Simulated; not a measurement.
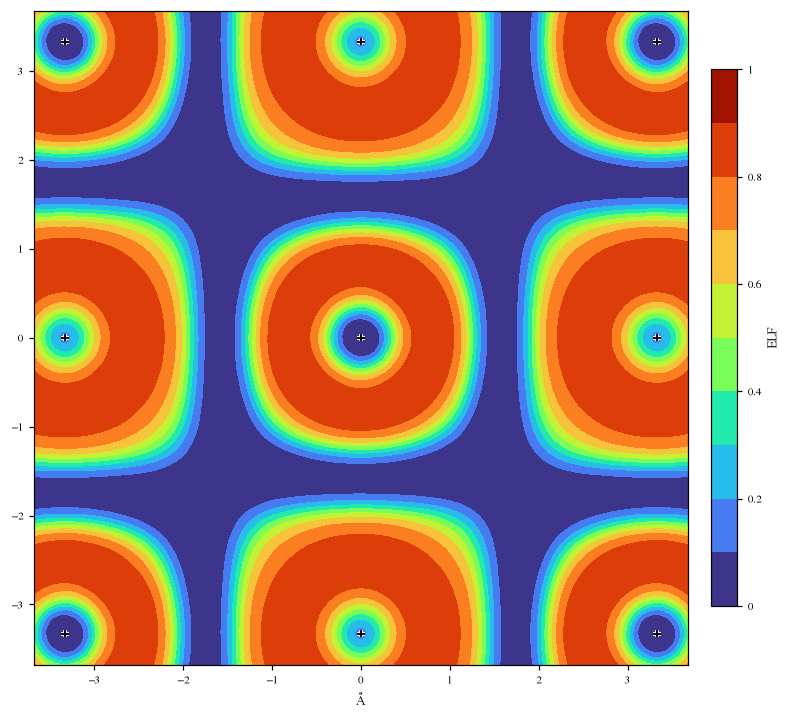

The ELF on a plane through atoms (crosses mark nuclei in the plane).

Theory: DFT, PBE, PAW with the program's default frozen-core files, scalar-relativistic.

Candidates:
A. RbCl, a = 6.66 Å, b = 6.66 Å, c = 6.66 Å, α = 90.00°, β = 90.00°, γ = 90.00°. Space group Fm-3m.
B. LaHg, a = 3.84 Å, b = 3.84 Å, c = 3.84 Å, α = 90.00°, β = 90.00°, γ = 90.00°. Space group Pm-3m; computed pressure about 4 GPa in this cell; computed without spin polarisation.
C. V, a = 3.03 Å, b = 3.03 Å, c = 3.03 Å, α = 90.00°, β = 90.00°, γ = 90.00°. Space group Im-3m; computed pressure about −5 GPa in this cell; the program warned that a starting moment wasn't kept; spin-polarised, but the moments vanished.

Which candidate gave the map?

Answer. Candidate A: RbCl on the (001) plane of the conventional cell, which holds Rb and Cl. Rb–Cl (3.33 Å): the ELF is about 0.05 at the midpoint: a closed-shell, largely ionic contact.

Time and hardware: 3 timed runs behind this needed 3.2 to 11 s of wall time each, on one thread of various AMD EPYC and Intel Xeon processors. The hosts were shared, so the times are rough. The program was a development build.
